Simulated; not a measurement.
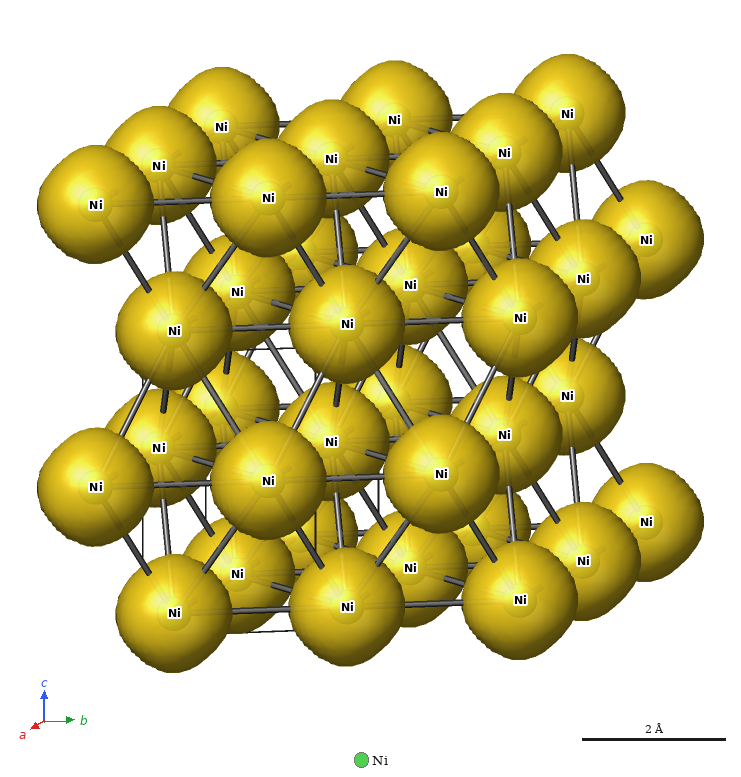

*Ni. Isosurface of the magnetisation density (up minus down) at +0.04 e/Å³ (yellow), seen slightly off an axis. Sticks mark near contacts.*

Space group P6₃/mmc; a cell that goes back to a database of computed crystals (as listed there, or changed since), not necessarily the ambient phase; computed pressure about 7 GPa in this cell; spin-polarised.

Method: Kohn-Sham DFT of a periodic cell, PBE, built-in PAW.

In a PAW calculation such maps are meaningful between the atoms, not at the nuclei.

```
Ni
1.0
     2.44802    0.00000    0.00000
    -1.22401    2.12005    0.00000
     0.00000    0.00000    4.07281
Ni
2
Direct
  0.66667 0.33333 0.75000
  0.33333 0.66667 0.25000
```

Q: Where is the spin, and how is it ordered?

A: The largest spin moments sit on Ni: +0.7 μB (×2) in one cell of 2 atoms: parallel moments (a ferromagnetic arrangement) in this solution. The cell of the calculation (2 atoms) carries 1.3 μB of net spin moment.

The PBE single point behind this (2 atoms in its input) took 4.1 s of wall time on 2 threads of Arm Neoverse V2, with a peak memory of 0.35 GiB. The host was shared with other jobs. The program was a development build.
